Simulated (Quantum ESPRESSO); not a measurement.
# LaP (Fm-3m) in Quantum ESPRESSO: a series of runs

The runs below take LaP through single point, equation of state, with r2SCAN.

Program: Quantum ESPRESSO 7.5. These are calculated values, not measurements. Logs are shortened: lines on timing, memory, paths and dates and some standing lists are left out, and cuts for length are marked.

### 1 The structure

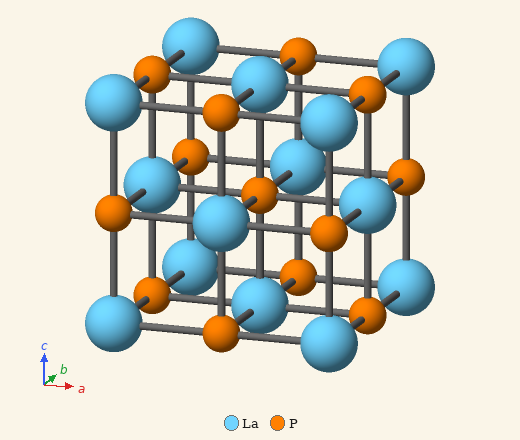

The structure, seen slightly off an axis (lanthanum blue, phosphorus orange).

### 2 Single point, r2SCAN, 25.70 Å³/atom

pw.in reads:

```
&CONTROL
  calculation = 'scf'
  prefix = 'pwscf'
  outdir = './tmp'
  pseudo_dir = './pseudo'
  tstress = .true.
  disk_io = 'nowf'
/
&SYSTEM
  ibrav = 0
  nat = 2
  ntyp = 2
  ecutwfc = 70
  nbnd = 14
  input_dft = 'r2scan'
  occupations = 'smearing'
  smearing = 'fd'
  degauss = 0.00367493
  nosym = .true.
  nr1 = 48
  nr2 = 48
  nr3 = 48
/
&ELECTRONS
  conv_thr = 1d-08
  electron_maxstep = 120
  mixing_beta = 0.5
/
ATOMIC_SPECIES
La   138.9055 La_ONCV_PBE-1.2.upf
P     30.9738 P_ONCV_PBE-1.2.upf
CELL_PARAMETERS angstrom
   0.0000000000    2.9510031525    2.9510031525
   2.9510031525    0.0000000000    2.9510031525
   2.9510031525    2.9510031525    0.0000000000
ATOMIC_POSITIONS crystal
La     0.0000000000    0.0000000000    0.0000000000
P      0.5000000000    0.5000000000    0.5000000000
K_POINTS automatic
6 6 6 0 0 0
```

Potentials or basis: SG15 PBE 1.2.

Run with:

```console
$ OMP_NUM_THREADS=1 mpirun -n 2 pw.x -nk 2 -in pw.in > pw.out
```

pw.out:

```text
This program is part of the open-source Quantum ESPRESSO suite
     for quantum simulation of materials; please cite
         "P. Giannozzi et al., J. Phys.:Condens. Matter 21 395502 (2009);
         "P. Giannozzi et al., J. Phys.:Condens. Matter 29 465901 (2017);
         "P. Giannozzi et al., J. Chem. Phys. 152 154105 (2020);
     in publications or presentations arising from this work. More details at

     IMPORTANT: XC functional enforced from input :
     Exchange-correlation= R2SCAN
                           (   0   0   0   0   0 497 498)
     Any further DFT definition will be discarded
     Please, verify this is what you really want

     K-points division:     npool     =       2
     Subspace diagonalization in iterative solution of the eigenvalue problem:
     a serial algorithm will be used

     G-vector sticks info
     --------------------
     sticks:   dense  smooth     PW     G-vecs:    dense   smooth      PW
     Sum        1189    1189    361                27317    27317    4573

     Using Slab Decomposition

     bravais-lattice index     =            0
     lattice parameter (alat)  =       7.8865  a.u.
     unit-cell volume          =     346.8451 (a.u.)^3
     number of atoms/cell      =            2
     number of atomic types    =            2
     number of electrons       =        16.00
     number of Kohn-Sham states=           14
     kinetic-energy cutoff     =      70.0000  Ry
     charge density cutoff     =     280.0000  Ry
     scf convergence threshold =      1.0E-08
     mixing beta               =       0.5000
     number of iterations used =            8  plain     mixing
     Exchange-correlation= R2SCAN
                           (   0   0   0   0   0 497 498)

     celldm(1)=   7.886486  celldm(2)=   0.000000  celldm(3)=   0.000000
     celldm(4)=   0.000000  celldm(5)=   0.000000  celldm(6)=   0.000000

     crystal axes: (cart. coord. in units of alat)
               a(1) = (   0.000000   0.707107   0.707107 )
               a(2) = (   0.707107   0.000000   0.707107 )
               a(3) = (   0.707107   0.707107   0.000000 )

     reciprocal axes: (cart. coord. in units 2 pi/alat)
               b(1) = ( -0.707107  0.707107  0.707107 )
               b(2) = (  0.707107 -0.707107  0.707107 )
               b(3) = (  0.707107  0.707107 -0.707107 )

     PseudoPot. # 1 for La read from file:
     La_ONCV_PBE-1.2.upf
     Pseudo is Norm-conserving, Zval = 11.0
     Generated using ONCVPSP code by D. R. Hamann
     Using radial grid of  602 points,  8 beta functions with:
                l(1) =   0
                l(2) =   0
                l(3) =   1
                l(4) =   1
                l(5) =   2
                l(6) =   2
                l(7) =   3
                l(8) =   3

     PseudoPot. # 2 for P  read from file:
     P_ONCV_PBE-1.2.upf
     Pseudo is Norm-conserving, Zval =  5.0
     Generated using ONCVPSP code by D. R. Hamann
     Using radial grid of  602 points,  4 beta functions with:
                l(1) =   0
                l(2) =   0
                l(3) =   1
                l(4) =   1

     atomic species   valence    mass     pseudopotential
     La               11.00   138.90550     La( 1.00)
     P                 5.00    30.97380     P ( 1.00)

     No symmetry found

   Cartesian axes

     site n.     atom                  positions (alat units)
         1        La     tau(   1) = (   0.0000000   0.0000000   0.0000000  )
         2        P      tau(   2) = (   0.7071068   0.7071068   0.7071068  )

     number of k points=   112  Fermi-Dirac smearing, width (Ry)=  0.0037

     Number of k-points >= 100: set verbosity='high' to print them.

     Dense  grid:    27317 G-vectors     FFT dimensions: (  48,  48,  48)

     WARNING: libxc functional with ID  497 depends
      on external parameters: check the user_guide of
      QE if you need to modify them or to check their
      default values.

     WARNING: libxc functional with ID  498 depends
      on external parameters: check the user_guide of
      QE if you need to modify them or to check their
      default values.

     Initial potential from superposition of free atoms

     starting charge      15.6770, renormalised to      16.0000
     Starting wfcs are random

     Self-consistent Calculation

     iteration #  1     ecut=    70.00 Ry     beta= 0.50
     Davidson diagonalization with overlap
     ethr =  1.00E-02,  avg # of iterations =  9.8

     total energy              =     -77.24522003 Ry
     estimated scf accuracy    <       0.77190562 Ry

     iteration #  2     ecut=    70.00 Ry     beta= 0.50
     Davidson diagonalization with overlap
     ethr =  4.82E-03,  avg # of iterations =  1.7

     total energy              =     -77.33706443 Ry
     estimated scf accuracy    <       0.12852211 Ry

     iteration #  3     ecut=    70.00 Ry     beta= 0.50
     Davidson diagonalization with overlap
     ethr =  8.03E-04,  avg # of iterations =  4.3

     total energy              =     -77.35438262 Ry
     estimated scf accuracy    <       0.02684734 Ry

     iteration #  4     ecut=    70.00 Ry     beta= 0.50
     Davidson diagonalization with overlap
     ethr =  1.68E-04,  avg # of iterations =  8.9

     total energy              =     -77.36105311 Ry
     estimated scf accuracy    <       0.00085709 Ry

     iteration #  5     ecut=    70.00 Ry     beta= 0.50
     Davidson diagonalization with overlap
     c_bands:  1 eigenvalues not converged
     c_bands:  1 eigenvalues not converged
     c_bands:  1 eigenvalues not converged
     c_bands:  1 eigenvalues not converged
     c_bands:  1 eigenvalues not converged
     c_bands:  1 eigenvalues not converged
     c_bands:  1 eigenvalues not converged
     c_bands:  1 eigenvalues not converged
     c_bands:  1 eigenvalues not converged
     c_bands:  1 eigenvalues not converged
     c_bands:  1 eigenvalues not converged
     c_bands:  2 eigenvalues not converged
     c_bands:  1 eigenvalues not converged
     c_bands:  2 eigenvalues not converged
     c_bands:  1 eigenvalues not converged
     c_bands:  1 eigenvalues not converged
     c_bands:  1 eigenvalues not converged
     c_bands:  1 eigenvalues not converged
     c_bands:  1 eigenvalues not converged
     c_bands:  1 eigenvalues not converged
     c_bands:  1 eigenvalues not converged
     c_bands:  1 eigenvalues not converged
     c_bands:  1 eigenvalues not converged
     c_bands:  1 eigenvalues not converged
     c_bands:  1 eigenvalues not converged
     c_bands:  1 eigenvalues not converged
     c_bands:  1 eigenvalues not converged
     c_bands:  1 eigenvalues not converged
     c_bands:  1 eigenvalues not converged
     c_bands:  1 eigenvalues not converged
     c_bands:  1 eigenvalues not converged
     c_bands:  1 eigenvalues not converged
     c_bands:  1 eigenvalues not converged
     c_bands:  1 eigenvalues not converged
     c_bands:  3 eigenvalues not converged
     c_bands:  1 eigenvalues not converged
     ethr =  5.36E-06,  avg # of iterations = 18.3

     total energy              =     -77.36204110 Ry
     estimated scf accuracy    <       0.00012006 Ry

     iteration #  6     ecut=    70.00 Ry     beta= 0.50
     Davidson diagonalization with overlap
     c_bands:  1 eigenvalues not converged
     c_bands:  1 eigenvalues not converged
     c_bands:  1 eigenvalues not converged
     c_bands:  1 eigenvalues not converged
     c_bands:  1 eigenvalues not converged
     c_bands:  1 eigenvalues not converged
     c_bands:  1 eigenvalues not converged
     c_bands:  1 eigenvalues not converged
     c_bands:  1 eigenvalues not converged
     c_bands:  1 eigenvalues not converged
     c_bands:  1 eigenvalues not converged
     c_bands:  1 eigenvalues not converged
     c_bands:  1 eigenvalues not converged
     c_bands:  1 eigenvalues not converged
     c_bands:  1 eigenvalues not converged
     c_bands:  1 eigenvalues not converged
     c_bands:  1 eigenvalues not converged
     c_bands:  1 eigenvalues not converged
     c_bands:  1 eigenvalues not converged
     c_bands:  1 eigenvalues not converged
     c_bands:  1 eigenvalues not converged
     ethr =  7.50E-07,  avg # of iterations = 13.1

     total energy              =     -77.36205107 Ry
     estimated scf accuracy    <       0.00001086 Ry

     iteration #  7     ecut=    70.00 Ry     beta= 0.50
     Davidson diagonalization with overlap
     c_bands:  1 eigenvalues not converged
     c_bands:  1 eigenvalues not converged
     c_bands:  1 eigenvalues not converged
     c_bands:  1 eigenvalues not converged
     c_bands:  1 eigenvalues not converged
     c_bands:  1 eigenvalues not converged
     ethr =  6.79E-08,  avg # of iterations =  7.4

     total energy              =     -77.36205372 Ry
     estimated scf accuracy    <       0.00000056 Ry

     iteration #  8     ecut=    70.00 Ry     beta= 0.50
     Davidson diagonalization with overlap
     c_bands:  1 eigenvalues not converged
     c_bands:  1 eigenvalues not converged
     c_bands:  1 eigenvalues not converged
     c_bands:  1 eigenvalues not converged
     ethr =  3.51E-09,  avg # of iterations =  6.0

     total energy              =     -77.36205423 Ry
     estimated scf accuracy    <       0.00000003 Ry

     iteration #  9     ecut=    70.00 Ry     beta= 0.50
     Davidson diagonalization with overlap
     c_bands:  1 eigenvalues not converged
     c_bands:  1 eigenvalues not converged
     ethr =  1.81E-10,  avg # of iterations =  5.4

     End of self-consistent calculation

     Number of k-points >= 100: set verbosity='high' to print the bands.

     the Fermi energy is     9.8378 ev

!    total energy              =     -77.36205425 Ry
     estimated scf accuracy    <          7.3E-09 Ry
     smearing contrib. (-TS)   =      -0.00013812 Ry
     internal energy E=F+TS    =     -77.36191614 Ry

     The total energy is F=E-TS. E is the sum of the following terms:
     one-electron contribution =      -2.77107188 Ry
     hartree contribution      =       8.36092852 Ry
     xc contribution           =     -12.18623340 Ry
     ewald contribution        =     -70.76553937 Ry

     convergence has been achieved in   9 iterations

     Computing stress (Cartesian axis) and pressure

          total   stress  (Ry/bohr**3)                   (kbar)     P=       74.56
   0.00050685  -0.00000000  -0.00000000           74.56       -0.00       -0.00
  -0.00000000   0.00050686   0.00000000           -0.00       74.56        0.00
  -0.00000000   0.00000000   0.00050687           -0.00        0.00       74.56

=------------------------------------------------------------------------------=
   JOB DONE.
=------------------------------------------------------------------------------=
```

It took 2.2 min on 2 MPI ranks of Intel Xeon 6975P-C (Granite Rapids), shared host; peak memory 0.26 GiB.

What came out:

```yaml
Free_energy: -1052.5644 eV
Pressure: 7.5 GPa
Band_gap_on_the_k_mesh: none (metal or under the smearing width)
```

Caveat: the k mesh is coarse; the potentials were made for another functional, which shifts forces and pressure.

### 3 Single point, r2SCAN, 26.25 Å³/atom

Changes to pw.in since step 2:

```diff
@@ -32,5 +32,5 @@
 CELL_PARAMETERS angstrom
-   0.0000000000    2.9510031525    2.9510031525
-   2.9510031525    0.0000000000    2.9510031525
-   2.9510031525    2.9510031525    0.0000000000
+   0.0000000000    2.9717855496    2.9717855496
+   2.9717855496    0.0000000000    2.9717855496
+   2.9717855496    2.9717855496    0.0000000000
 ATOMIC_POSITIONS crystal
```

Potentials or basis: SG15 PBE 1.2.

Run with:

```console
$ OMP_NUM_THREADS=1 mpirun -n 2 pw.x -nk 2 -in pw.in > pw.out
```

Run time: 2.2 min. Hardware: 2 MPI ranks of Intel Xeon 6975P-C (Granite Rapids), shared host; peak memory 0.28 GiB.

Results (log left out):

```
Free energy            : -1052.6079 eV
Pressure               : 5.3 GPa
Band gap on the k mesh : none (metal or under the smearing width)
```

Caveat: the k mesh is coarse; the potentials were made for another functional, which shifts forces and pressure.

### 4 Single point, r2SCAN, 26.79 Å³/atom

Changes to pw.in since step 3:

```diff
@@ -32,5 +32,5 @@
 CELL_PARAMETERS angstrom
-   0.0000000000    2.9717855496    2.9717855496
-   2.9717855496    0.0000000000    2.9717855496
-   2.9717855496    2.9717855496    0.0000000000
+   0.0000000000    2.9922812700    2.9922812700
+   2.9922812700    0.0000000000    2.9922812700
+   2.9922812700    2.9922812700    0.0000000000
 ATOMIC_POSITIONS crystal
```

Run with:

```console
$ OMP_NUM_THREADS=1 mpirun -n 2 pw.x -nk 2 -in pw.in > pw.out
```

It took 2.5 min on 2 MPI ranks of Intel Xeon 6975P-C (Granite Rapids), shared host; peak memory 0.28 GiB.

It converged, with:

```
Free energy            : -1052.6377 eV
Pressure               : 3.4 GPa
Band gap on the k mesh : none (metal or under the smearing width)
```

Caveat: the k mesh is coarse; the potentials were made for another functional, which shifts forces and pressure.

### 5 Single point, r2SCAN, 27.34 Å³/atom

Changes to pw.in since step 4:

```diff
@@ -32,5 +32,5 @@
 CELL_PARAMETERS angstrom
-   0.0000000000    2.9922812700    2.9922812700
-   2.9922812700    0.0000000000    2.9922812700
-   2.9922812700    2.9922812700    0.0000000000
+   0.0000000000    3.0125000000    3.0125000000
+   3.0125000000    0.0000000000    3.0125000000
+   3.0125000000    3.0125000000    0.0000000000
 ATOMIC_POSITIONS crystal
```

Run with:

```console
$ OMP_NUM_THREADS=1 mpirun -n 2 pw.x -nk 2 -in pw.in > pw.out
```

It took 2.9 min on 2 MPI ranks of Intel Xeon 6975P-C (Granite Rapids), shared host; peak memory 0.28 GiB.

Results (log left out):

```
Free energy            : -1052.6551 eV
Pressure               : 1.7 GPa
Band gap on the k mesh : none (metal or under the smearing width)
```

Caveat: the k mesh is coarse; the potentials were made for another functional, which shifts forces and pressure.

### 6 Single point, r2SCAN, 27.89 Å³/atom

Changes to pw.in since step 5:

```diff
@@ -32,5 +32,5 @@
 CELL_PARAMETERS angstrom
-   0.0000000000    3.0125000000    3.0125000000
-   3.0125000000    0.0000000000    3.0125000000
-   3.0125000000    3.0125000000    0.0000000000
+   0.0000000000    3.0324509125    3.0324509125
+   3.0324509125    0.0000000000    3.0324509125
+   3.0324509125    3.0324509125    0.0000000000
 ATOMIC_POSITIONS crystal
```

Potentials or basis: SG15 PBE 1.2.

Run with:

```console
$ OMP_NUM_THREADS=1 mpirun -n 2 pw.x -nk 2 -in pw.in > pw.out
```

Run time: 2.5 min. Hardware: 2 MPI ranks of Intel Xeon 6975P-C (Granite Rapids), shared host; peak memory 0.3 GiB.

Results (log left out):

```
Free energy            : -1052.6611 eV
Pressure               : 0.1 GPa
Band gap on the k mesh : none (metal or under the smearing width)
```

Caveat: the k mesh is coarse; the potentials were made for another functional, which shifts forces and pressure.

### 7 Single point, r2SCAN, 28.43 Å³/atom

Changes to pw.in since step 6:

```diff
@@ -32,5 +32,5 @@
 CELL_PARAMETERS angstrom
-   0.0000000000    3.0324509125    3.0324509125
-   3.0324509125    0.0000000000    3.0324509125
-   3.0324509125    3.0324509125    0.0000000000
+   0.0000000000    3.0521427040    3.0521427040
+   3.0521427040    0.0000000000    3.0521427040
+   3.0521427040    3.0521427040    0.0000000000
 ATOMIC_POSITIONS crystal
```

Run with:

```console
$ OMP_NUM_THREADS=1 mpirun -n 2 pw.x -nk 2 -in pw.in > pw.out
```

Wall time 2.5 min (2 MPI ranks of Intel Xeon 6975P-C (Granite Rapids), shared host); peak memory 0.28 GiB.

Results (log left out):

* Free energy: -1052.6569 eV
* Pressure: -1.3 GPa
* Band gap on the k mesh: none (metal or under the smearing width)

Caveat: the k mesh is coarse; the potentials were made for another functional, which shifts forces and pressure.

### 8 Single point, r2SCAN, 28.98 Å³/atom

Changes to pw.in since step 7:

```diff
@@ -32,5 +32,5 @@
 CELL_PARAMETERS angstrom
-   0.0000000000    3.0521427040    3.0521427040
-   3.0521427040    0.0000000000    3.0521427040
-   3.0521427040    3.0521427040    0.0000000000
+   0.0000000000    3.0715836275    3.0715836275
+   3.0715836275    0.0000000000    3.0715836275
+   3.0715836275    3.0715836275    0.0000000000
 ATOMIC_POSITIONS crystal
```

Run with:

```console
$ OMP_NUM_THREADS=1 mpirun -n 2 pw.x -nk 2 -in pw.in > pw.out
```

It took 2.6 min on 2 MPI ranks of Intel Xeon 6975P-C (Granite Rapids), shared host; peak memory 0.3 GiB.

It converged, with:

- Free energy: -1052.6434 eV
- Pressure: -2.6 GPa
- Band gap on the k mesh: none (metal or under the smearing width)

Caveat: the k mesh is coarse; the potentials were made for another functional, which shifts forces and pressure.

### 9 Equation of state, r2SCAN

Potentials or basis: SG15 PBE 1.2.

No new run: the results of the series are fitted here.

What came out:

```yaml
Equilibrium_volume: 27.93 Å³/atom
Bulk_modulus: 76 GPa
Pressure_derivative_of_the_bulk_modulus: 4.0
```

Energy against volume, from the lowest point:
```csv
volume (Å³/atom),energy (meV/atom)
25.699,48.36
26.245,26.57
26.792,11.67
27.339,3.01
27.886,0.00
28.432,2.11
28.979,8.85
```

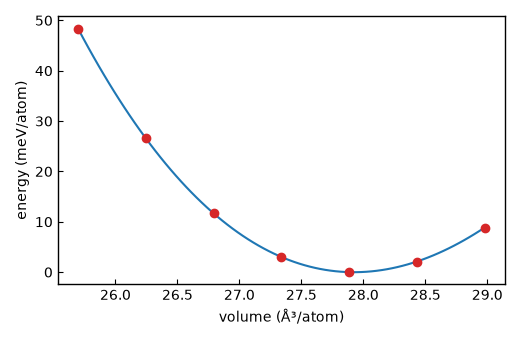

The points and the Birch-Murnaghan fit.

Caveat: the potentials were made for another functional, which shifts forces and pressure. Zero-point motion and thermal expansion aren't in these numbers.
